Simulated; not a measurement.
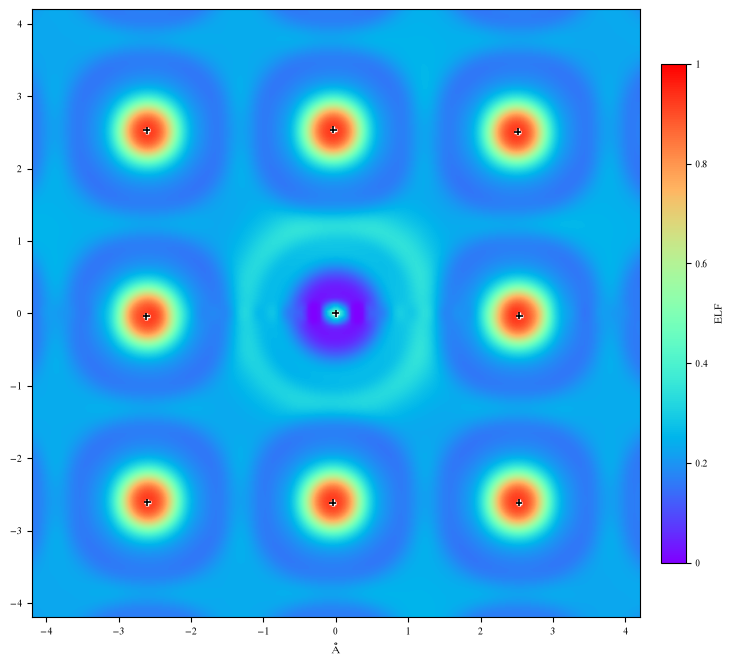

The ELF on a plane through atoms (crosses mark nuclei in the plane).

The calculation used an electronic-structure code, DFT PBE, scalar-relativistic, plane waves, PAW.

Candidates:
A. GaCu$_{25}$ (cell with a defect), a = 7.70 Å, b = 7.70 Å, c = 7.70 Å, α = 60.00°, β = 60.00°, γ = 60.00°. Computed without spin polarisation.
B. Te$_{2}$Pt (slab), a = 4.02 Å, b = 4.02 Å, c = 31.44 Å, α = 90.00°, β = 90.00°, γ = 120.00°. 

Q: Which system is this?

A: Candidate A: GaCu$_{25}$ on the (110) plane of the calculation cell, which holds Ga and Cu. Cu–Cu (2.55 Å): the ELF is about 0.20 at the midpoint (no localised pair shows between them). Ga–Cu (2.54 Å): the ELF is about 0.30 at the midpoint.

Of two timed runs behind this (inputs of 3 to 26 atoms), the shorter needed 11 s of wall time and the longer 1.7 min, on 2 to 4 threads of AMD EPYC 9R45 (Zen 5). The hosts were shared, so the times are rough. The program was a development build.
